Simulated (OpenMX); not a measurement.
# V: 7 runs along one coordinate

System: V (Im-3m, 1 atom in the cell).
Method: Kohn-Sham DFT of a periodic cell, PBE, OpenMX 2013 PBE set, spin-polarised (OpenMX 3.8.5).

The 7 runs differ only in the geometry, by an even scaling of the cell at fixed fractional positions. The structure derives from an entry of the Crystallography Open Database.

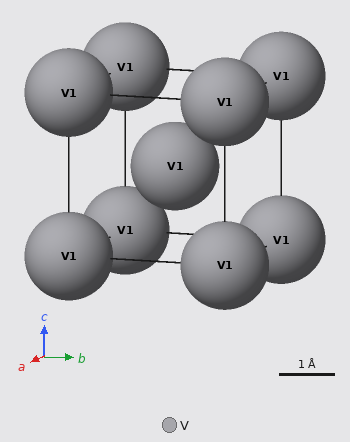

Figure 1. The structure of run 4 (spheres-only view of the cell 2 times as large as that of the calculation, set on its symmetry axes, seen slightly off an axis; atoms are numbered from 1 in the order of the input).

**Input of run 4**
```
System.CurrrentDirectory             ./
System.Name                          V
DATA.PATH                            ./DFT_DATA13
level.of.stdout                      1
level.of.fileout                     0
Species.Number                       1
<Definition.of.Atomic.Species
  V   V6.0-s3p2d1            V_PBE13
Definition.of.Atomic.Species>

Atoms.Number                         1
Atoms.SpeciesAndCoordinates.Unit     FRAC
<Atoms.SpeciesAndCoordinates
    1  V     0.0000000000    0.0000000000    0.0000000000   7.500  5.500
Atoms.SpeciesAndCoordinates>

Atoms.UnitVectors.Unit               Ang
<Atoms.UnitVectors
    -1.5143500000    1.5143500000    1.5143500000
     1.5143500000   -1.5143500000    1.5143500000
     1.5143500000    1.5143500000   -1.5143500000
Atoms.UnitVectors>

scf.XcType                           GGA-PBE
scf.SpinPolarization                 on
scf.ElectronicTemperature            580.226
scf.energycutoff                     350.0
scf.maxIter                          160
scf.EigenvalueSolver                 band
scf.Kgrid                            13 13 13
scf.Mixing.Type                      rmm-diisk
scf.Init.Mixing.Weight               0.01
scf.Min.Mixing.Weight                0.001
scf.Max.Mixing.Weight                0.2
scf.Mixing.History                   40
scf.Mixing.StartPulay                15
scf.criterion                        1.0e-8
scf.stress.tensor                    on
MD.Type                              nomd
```

Command:
```bash
openmx V.dat -nt 1 > V.std
```

Run 3 has the same physical settings and fractional positions; its lattice vectors (Å) are:
```
  -1.504186    1.504186    1.504186
   1.504186   -1.504186    1.504186
   1.504186    1.504186   -1.504186
```

**Results, with one run withheld**

| run | volume per atom (Å³) | free energy per atom, from the lowest run given (meV) |
| --- | --- | --- |
| 1 | 13.058 | 0.72 |
| 2 | 13.336 | 0.00 |
| 3 | 13.613 | ? |
| 4 | 13.891 | 20.44 |
| 5 | 14.169 | 40.60 |
| 6 | 14.447 | 65.94 |
| 7 | 14.725 | 96.19 |

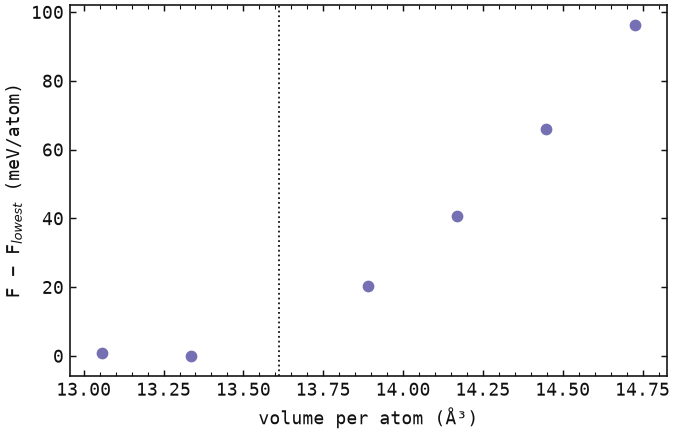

Figure 2. Free energy per atom of the runs given; the dotted line marks run 3.

Estimate the energy of run 3 from the others.

A cubic polynomial in V^(−2/3) (the Birch–Murnaghan form), fitted to the 6 runs given, misses them by at most 0.14 meV per atom. With x = V^(−2/3) − 0.17284 Å⁻², it reads F = 22.166 − 7619.7 x + 6.2862e+05 x² + 9.0431e+05 x³ (meV per atom). At run 3 it gives 6.79 meV per atom, and the run itself gives 6.64. The fit has its minimum at 13.224 Å³ per atom, where V d²F/dV² gives 222 GPa: the bulk modulus at this level, since symmetry fixes the shape and the positions.

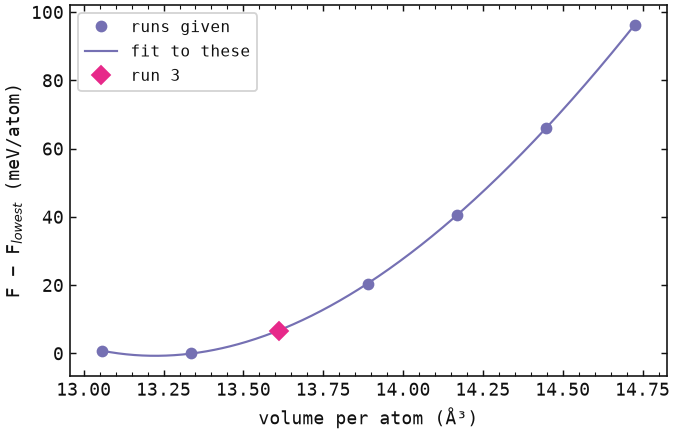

Figure 3. The fit and the withheld run.

**Some lines of the output (run 3)**
```
[...]
  Cell_Volume =     91.867386182235 (Bohr^3)
        Total energy (Hartree) at MD = 1
   kloop=0
   kloop=1
   kloop=1098
```

Notes: With a small basis of atomic orbitals these values can differ much from converged plane-wave results.

Cost: 7 timed runs behind this (PBE single point) took 52 to 65 s of wall time each (median 55 s), on one thread of Arm Neoverse V2. The hosts were shared, so the times are rough.
